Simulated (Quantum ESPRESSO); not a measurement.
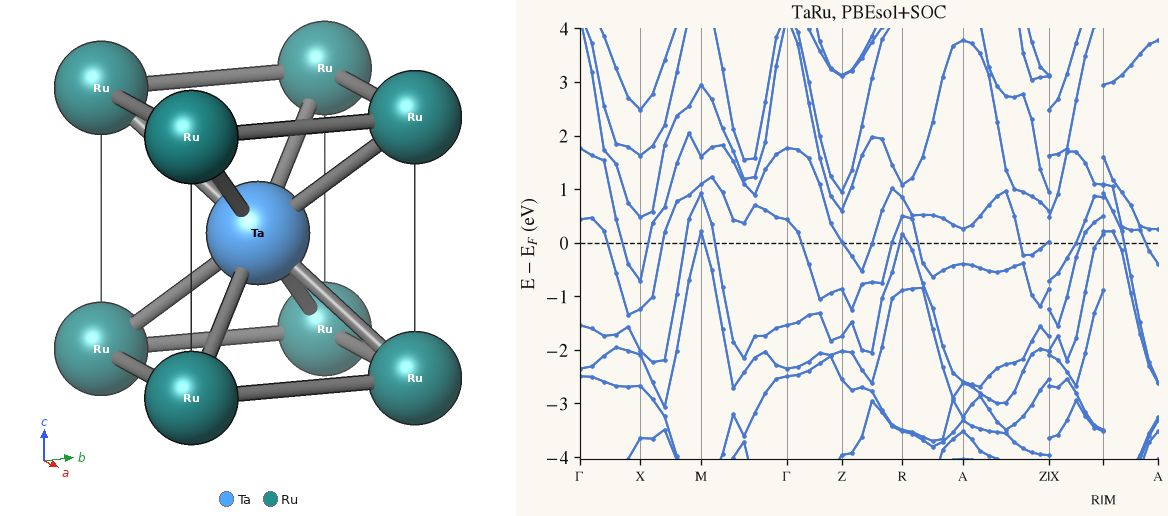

Band structure, beside the structure. Energies are counted from the Fermi level.

Calculation on TaRu, space group P4/mmm, 2 atoms in the cell; a = 3.053 Å, c = 3.389 Å (tetragonal axes).

Method: PBEsol, PseudoDojo 0.4 FR PBE standard, spin-orbit coupling, no magnetisation, 9×9×8 k mesh, 1143 eV cutoff, Fermi-Dirac smearing of 0.05 eV (Quantum ESPRESSO).

Q: Metal, semiconductor or insulator?

A: A metal: bands cross the Fermi level along this path.

Q: Which levels at X lie nearest to the Fermi level?

A: At X the nearest levels lie 0.71 eV below and 0.48 eV above the Fermi level.

The potentials were made for another functional. The cell is at −4 GPa in this functional. Bands are joined in order of energy, so crossings between the computed points show as kinks or gaps.

The PBEsol band structure with spin-orbit coupling behind this (2 atoms in its input) needed 4.5 min (wall time) on 2 MPI ranks of Arm Neoverse V2. The host was shared with other jobs, which can slow a run. The version of Quantum ESPRESSO was 7.5.
